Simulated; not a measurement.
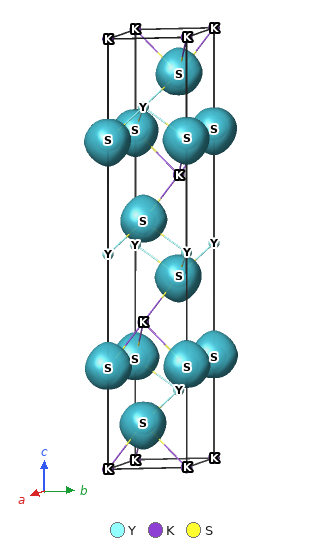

KYS2. Isosurface of the electron localisation function at 0.8 (cyan), seen slightly off an axis. Core shells are left out. Sticks mark near contacts.

Space group R-3m.

Level of theory: DFT, PAW plane waves, r2SCAN.

In a PAW calculation such maps are meaningful between the atoms, not at the nuclei.

Q: What do the ELF domains correspond to?

A: At this value the surface marks out six regions wrapped around S (the valence shell of each), counted in one cell of 12 atoms. Any copies at cell faces, edges or corners count once. Along the contacts the grid gives the following. Y–S (2.79 Å): the ELF peaks at about 0.85 in the valence shell of S, 0.9 Å from its nucleus, and is about 0.30 at the midpoint: an ionic contact with no shared pair. K–S (3.22 Å): the ELF peaks at about 0.85 in the valence shell of S, 0.8 Å from its nucleus, and drops to about 0.05 between the two atoms: a closed-shell, largely ionic contact.

Q: How much charge does the calculation move between the atoms?

A: Electrons move from Y and K towards S. Bader charges: Y +2.06, K +0.81 and S −1.44 e.

Run time: the run behind this (4 atoms in its input) took 43 s (wall time) on one thread (processor not recorded). The program was a development build.
